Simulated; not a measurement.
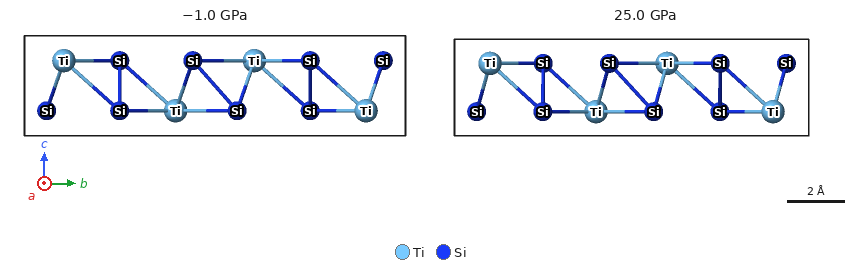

Crystalline TiSi$_{2}$ (set up in Cmcm), relaxed (cell and atoms) at several target pressures. The picture shows the first and the last member. A ball-and-stick model of the conventional cell (2 times the calculation's cell), seen along the a axis. Lengths and directions refer to the drawn axes.

Computed with an electronic-structure code: DFT r2SCAN, scalar-relativistic, plane waves, PAW. (plane-wave cutoff 500 eV; k-point mesh 10 × 10 × 10 at −1.0 to 12.0, 12 × 12 × 10 at 25.0 GPa; occupations gaussian; smearing width 0.1 eV; no spin polarisation; cell and atoms relaxed; force threshold 0.008 eV/Å)

```
pressure (GPa)  volume (Å³/atom)  a (Å)   b (Å)  c (Å)
          −1.0            14.272  3.535  13.566  3.571
           0.0            14.161  3.528  13.511  3.565
           1.0                 ?      ?       ?      ?
           4.0            13.759  3.502  13.314  3.541
          12.0            13.101  3.459  12.991  3.499
          25.0            12.296  3.402  12.609  3.440
```

> One row is withheld. What does the calculation give there?

Murnaghan's form V = V₀(1 + B′P/B₀)^(−1/B′), with V₀ = 14.161 Å³ from the row at zero pressure, fits the other rows with B₀ = 131 GPa and B′ = 4.07 (largest miss 0.001 Å³). At 1.0 GPa it gives 14.161 × (1 + 4.07 × 1.0/131)^(−1/4.07) = 14.055 Å³ per atom. The calculation gives 14.056 Å³/atom (a = 3.521 Å, b = 13.459 Å, c = 3.559 Å). The estimate is 0.001 Å³/atom too low. From the first member to the last: Ti–Ti 3.324 → 3.059 Å, Si–Ti 2.815 → 2.667 Å, Si–Ti 2.672 → 2.548 Å.

The whole series:

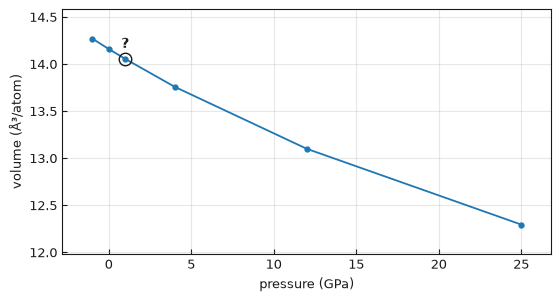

Whether another phase lies lower wasn't checked.

Cost: 6 of the runs behind this (inputs of 6 atoms) took 2.7 to 5 min of wall time each (median 3.9 min), on one thread of Arm Neoverse V2 or Intel Xeon Platinum 8488C (Sapphire Rapids). Among them: r2SCAN cell relaxation, 3.2 min. Launch command: `dft run input.yaml --threads 1 --pin off --max-ram 2560MiB --backend cpu --events-out ev --progress --plain --runs-dir out`. The hosts were shared with other jobs. The program was a development build.
